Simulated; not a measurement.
**BC28 (cell with a defect): density, localisation and related maps**

```cif
data_structure
_symmetry_space_group_name_H-M 'P 1'
_symmetry_Int_Tables_number 1
_cell_length_a 6.5258
_cell_length_b 6.5258
_cell_length_c 9.3668
_cell_angle_alpha 69.614
_cell_angle_beta 69.614
_cell_angle_gamma 60.000
_cell_volume 316.27
loop_
_atom_site_label
_atom_site_type_symbol
_atom_site_fract_x
_atom_site_fract_y
_atom_site_fract_z
_atom_site_occupancy
C1 C 0.77264 0.92009 0.78208 1
C2 C 0.91791 0.49145 0.78280 1
C3 C 0.48849 0.77980 0.78189 1
C4 C 0.63421 0.34776 0.77815 1
C5 C 0.19802 0.63690 0.78295 1
C6 C 0.34468 0.20581 0.78233 1
C7 C 0.05951 0.06384 0.78220 1
C8 C 0.43916 0.59166 0.77793 1
C9 C 0.58216 0.15688 0.78233 1
C10 C 0.15207 0.44476 0.78300 1
C11 C 0.29802 0.01661 0.78203 1
C12 C 0.87212 0.29940 0.78268 1
C13 C 0.01094 0.87284 0.78225 1
C14 C 0.72575 0.73087 0.78203 1
C15 C 0.98119 0.12432 0.21371 1
C16 C 0.12405 0.69566 0.21378 1
C17 C 0.69580 0.98163 0.21267 1
C18 C 0.83922 0.55377 0.21104 1
C19 C 0.41027 0.83886 0.21269 1
C20 C 0.55275 0.40997 0.21371 1
C21 C 0.26690 0.26720 0.21362 1
C22 C 0.64878 0.79174 0.21112 1
C23 C 0.79119 0.36285 0.21255 1
C24 C 0.36219 0.64807 0.21380 1
C25 C 0.50502 0.21946 0.21379 1
C26 C 0.07665 0.50559 0.21267 1
C27 C 0.21943 0.07662 0.21358 1
C28 C 0.93356 0.93379 0.21371 1
B1 B 0.59737 0.53032 0.58299 1
```

Computed without spin polarisation.

These are results of an electronic-structure code, DFT PBE, scalar-relativistic, plane waves, PAW, not measurements.

Core electrons are frozen (PAW), and the valence fields are smoothed inside the atomic spheres.

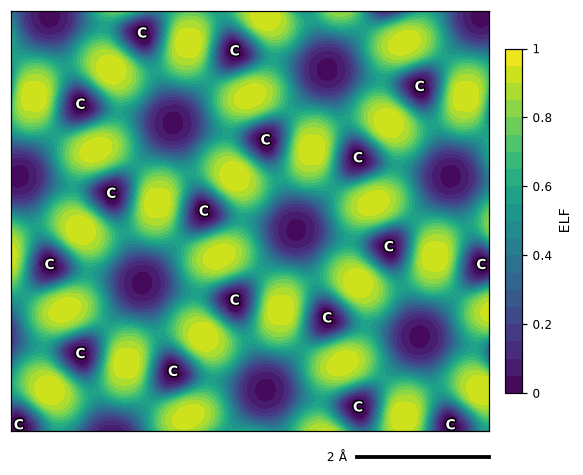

Figure 1. ELF on the (001) plane of the calculation cell.

> What do the fields say about this system?

The plane passes through C nuclei. C–C (1.42 Å): the ELF peaks at about 0.95 between the atoms.

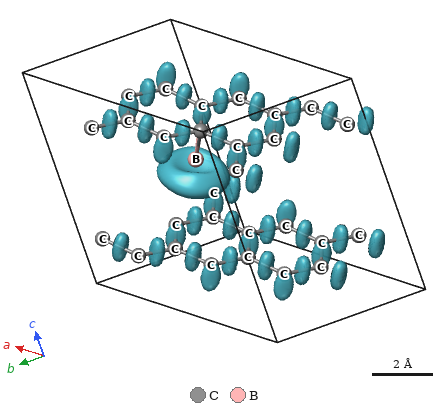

Figure 2. Isosurface of the electron localisation function at 0.85 (cyan), seen at an oblique angle. Only the valence region is drawn (cores and ρ < 0.01 e/Å³ removed). Sticks mark near contacts.

> Identify the bonds, lone pairs and shells in this picture.

The surface consists of 42 regions between bonded C–C atoms and one lobe on B, pointing away from the bonds (lone pairs), counted in one cell of 29 atoms. Any copies at cell faces, edges or corners count once.


C–C (1.40 Å): the ELF peaks at about 0.95 between the atoms. B–C (1.82 Å): the ELF peaks at about 0.80 between the atoms.

> Does the calculation give a band gap?

It has no gap at the Fermi level at this level of theory.

A run of the PBE relaxation behind this (29 atoms in its input) needed 3.5 min on 4 threads of AMD EPYC 9R45 (Zen 5), with a peak memory of 1.4 GiB. The command was `dft run input.yaml --threads 4 --pin off --max-ram 10240MiB --backend cpu --events-out ev --progress --plain --runs-dir out`. The host was shared with other jobs. The program was a development build.
